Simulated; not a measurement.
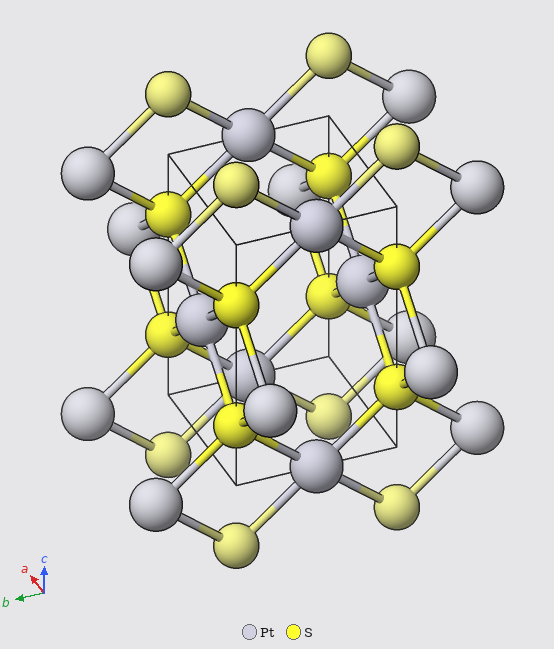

We look at a ball-and-stick model of the crystal from a general direction. The wireframe shows the conventional unit cell. Outside the box, the atoms bonded to those within are drawn, in fainter colours.

Cell: a = 3.69 Å, b = 3.69 Å, c = 6.16 Å, α = 90.00°, β = 90.00°, γ = 90.00°.

Q: What ratio of elements does the structure have?

A: PtS. The cell holds 2 Pt, 2 S, counting shared atoms by their share.

Q: Determine the space group.

A: P4_2/mmc (No. 131), with Pt on 2c and S on 2e.

Q: What are the neighbours of S?

A: Four Pt in a distorted tetrahedral arrangement at about 2.4 Å.

Q: What is the coordination of Pt?

A: Each Pt has four S in a distorted square planar arrangement at about 2.4 Å.

Q: What is the topology of the bonding, in broad terms?

A: The bonds build a three-dimensional framework.

The initial geometry was a structure listed in the Materials Project. It was relaxed at fixed volume with DFT PBE, scalar-relativistic, plane waves, PAW.

At this level of theory the cell isn't at rest (stretched, at -10 GPa), so its distances can differ from those at equilibrium, the more so the softer the solid.

Timing: a run of the PBE fixed-volume relaxation behind this (4 atoms in its input) needed 42 s of wall time on one thread of Arm Neoverse V2, with a peak memory of 0.43 GiB. Command: `dft run input.yaml --threads 1 --pin off --max-ram 2560MiB --backend cpu --events-out ev --progress --plain --runs-dir out`. The host was shared with other jobs. The program was a development build.
